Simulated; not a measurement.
Ti₂O: several calculations on one system

Part 1: Vibrations

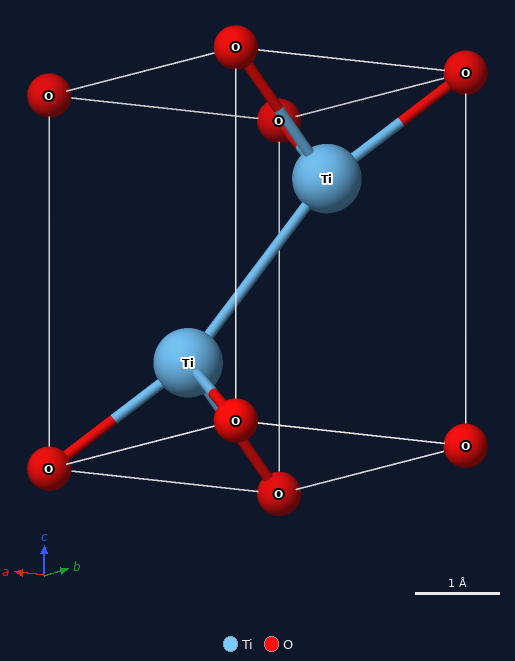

Lattice vibrations of crystalline Ti₂O relaxed at 6 GPa, at the zone centre. A ball-and-stick model of the cell of the calculation, seen from a free direction.

Theory: DFT PBEsol, scalar-relativistic, plane waves, PAW.

The input:
```yaml
crystal:
  lattice:
    - [2.9229201131, 0.0, 0.0]
    - [-1.4614600565, 2.5313230712, 0.0]
    - [0.0, 0.0, 4.6903754651]
  atoms:
    - { symbol: Ti, position: [0.6666666667, 0.3333333333, 0.2633846941] }
    - { symbol: Ti, position: [0.3333333333, 0.6666666667, 0.7366153059] }
    - { symbol: O, position: [0.0, 0.0, 0.0] }
basis:
  ecutwfc: 420
kpoints:
  mp_grid: { grid: [18, 18, 10] }
hamiltonian:
  xc: pbesol
scf:
  occupations: { method: fermi_dirac, width: 0.15 }
output:
  eigenvalues: true
phonons:
  method: dfpt
  eigenvectors: true
```

Launched with:
```bash
dft run input.yaml --threads 1 --pin off --max-ram 3072MiB --backend cpu --events-out ev --progress --plain --runs-dir out
```

The frequencies depend somewhat on the k-mesh and the smearing.

Q: Which optical modes does it have, at what frequencies, and is it stable there?

A: The calculation's cell holds 3 atoms, so there are 6 optical modes, in 4 levels. The optical modes span E_g + A₁g + E_u + A₂u. No level is unstable.

| level | symmetry | frequency (cm⁻¹) | activity |
| --- | --- | --- | --- |
| 1 | E_g | 169 | Raman-active |
| 2 | A₁g | 316 | Raman-active |
| 3 | E_u | 466 | infrared-active |
| 4 | A₂u | 529 | infrared-active |

In this calculation the crystal has no gap, so free carriers would screen its infrared response.

The displacement patterns (one member of each degenerate set):

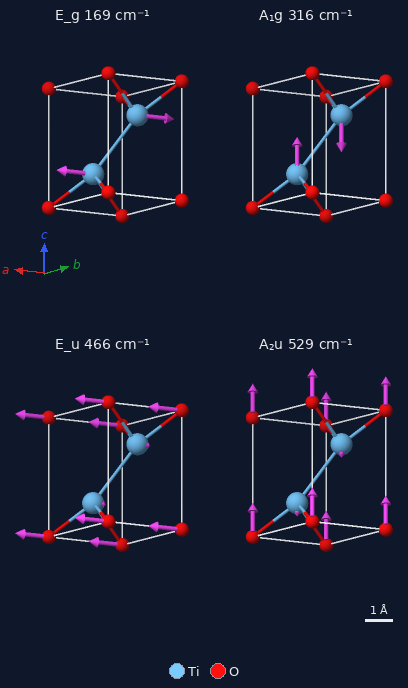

Part 2: One mode

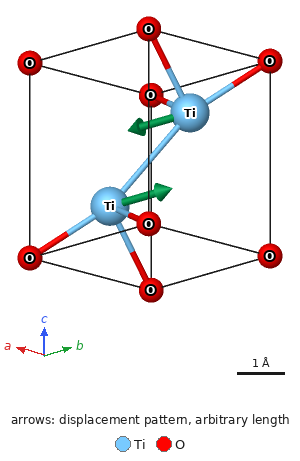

One vibrational mode of crystalline Ti2O at the zone centre. The green arrows are the displacements of the atoms (eigenvector over the root of the mass), of arbitrary overall length and sign. Style: ball-and-stick. Shown: the cell of the calculation, from a free direction.

The calculation used DFT PBEsol, scalar-relativistic, plane waves, PAW. (plane-wave cutoff 420 eV; k-point mesh 18 × 18 × 10; occupations fermi dirac; smearing width 0.15 eV; no spin polarisation)

The frequencies depend somewhat on the k-mesh and the smearing.

Q: Describe the mode and give its frequency.

A: This is the E_g mode (doubly degenerate; one member of the set is drawn) at 159 cm⁻¹, the lowest optical level, Raman-active by symmetry. The O atoms stay at rest; atoms of one kind move against one another, with no net shift of their sublattice.

Part 3: One mode

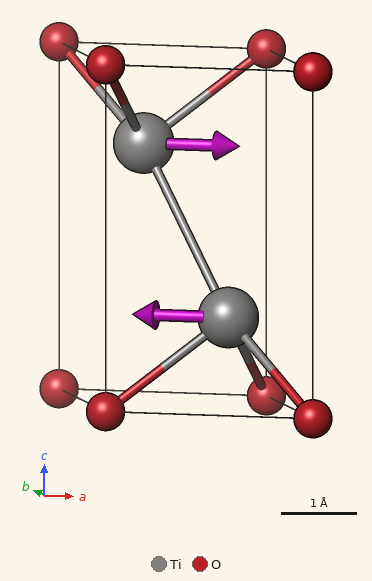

One vibrational mode of a crystal of Ti$_{2}$O at 0.98 times its rest volume at the zone centre. The purple arrows give the relative displacements of the atoms. The picture is a ball-and-stick view of the cell of the calculation, seen slightly off an axis.

Level of theory: DFT PBEsol, scalar-relativistic, plane waves, PAW.

Input
```yaml
crystal:
  lattice:
    - [2.9320668828, 0.0, 0.0]
    - [-1.4660334414, 2.5392444061, 0.0]
    - [0.0, 0.0, 4.7020585507]
  atoms:
    - { symbol: Ti, position: [0.6666666667, 0.3333333333, 0.2630038751] }
    - { symbol: Ti, position: [0.3333333333, 0.6666666667, 0.7369961249] }
    - { symbol: O, position: [0.0, 0.0, 0.0] }
basis:
  ecutwfc: 420
kpoints:
  mp_grid: { grid: [18, 18, 10] }
hamiltonian:
  xc: pbesol
scf:
  occupations: { method: fermi_dirac, width: 0.15 }
output:
  eigenvalues: true
phonons:
  method: dfpt
  eigenvectors: true
```

Run as
```bash
dft run input.yaml --threads 1 --pin off --max-ram 3072MiB --backend cpu --events-out ev --progress --plain --runs-dir out
```

The frequencies depend somewhat on the k-mesh and the smearing.

Q: Describe the mode and give its frequency.

A: This is the E_g mode (doubly degenerate; one member of the set is drawn) at 166 cm⁻¹, the lowest optical level, Raman-active by symmetry. The O atoms stay at rest; atoms of one kind move against one another, with no net shift of their sublattice.

Part 4: Softest mode

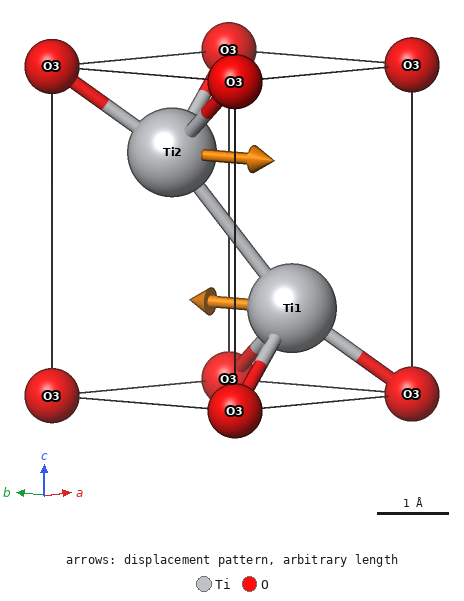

The lowest optical mode of a crystal of Ti₂O relaxed at 2 GPa, space group P-3m1 (No. 164), at the zone centre. The orange arrows give the relative displacements of the atoms. The picture is a ball-and-stick view of the cell of the calculation, seen from a free direction.

Theory: DFT PBEsol, scalar-relativistic, plane waves, PAW. (plane-wave cutoff 420 eV; k-point mesh 18 × 18 × 10; occupations fermi dirac; smearing width 0.15 eV; target pressure 2 GPa; no spin polarisation)

The frequencies depend somewhat on the k-mesh and the smearing.

Is this crystal at a minimum with respect to the drawn distortion?

Yes: this softest mode has a real frequency, and so have all others here. That speaks for this wave vector alone: the rest of the zone isn't judged here. This is the E_g mode (doubly degenerate; one member of the set is drawn) at 20.2 meV, the lowest optical level, Raman-active by symmetry. The O atoms stay at rest; atoms of one kind move against one another, with no net shift of their sublattice.

Part 5: Softest mode

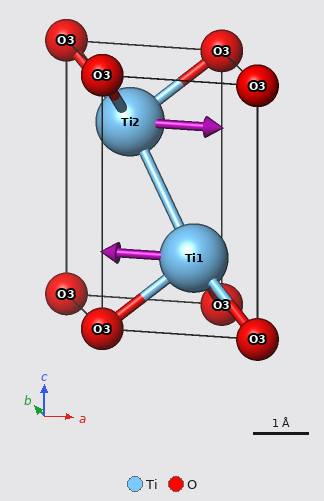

The lowest optical mode of solid Ti₂O at 1.02 times its rest volume, space group P-3m1 (No. 164), at the zone centre. The purple arrows are the displacements of the atoms (eigenvector over the root of the mass), of arbitrary overall length and sign. The picture is a ball-and-stick view of the cell of the calculation, seen slightly off an axis.

Theory: DFT PBEsol, scalar-relativistic, plane waves, PAW. (plane-wave cutoff 420 eV; k-point mesh 18 × 18 × 10; occupations fermi dirac; smearing width 0.15 eV; no spin polarisation)

The frequencies depend somewhat on the k-mesh and the smearing.

Is this crystal at a minimum with respect to the drawn distortion?

Answer. Yes: this softest mode has a real frequency, and so have all others here. That speaks for this wave vector alone: the rest of the zone isn't judged here. This is the E_g mode (doubly degenerate; one member of the set is drawn) at 152 cm⁻¹, the lowest optical level, Raman-active by symmetry. The O atoms stay at rest; atoms of one kind move against one another, with no net shift of their sublattice.

Timing: 5 timed runs behind this (PBEsol phonon) took 5.2 to 9.8 min of wall time each (median 5.6 min), on one thread of AMD EPYC 7R43 (Zen 3) or Arm Neoverse V2. The hosts were shared, so the times are rough. The program was a development build.
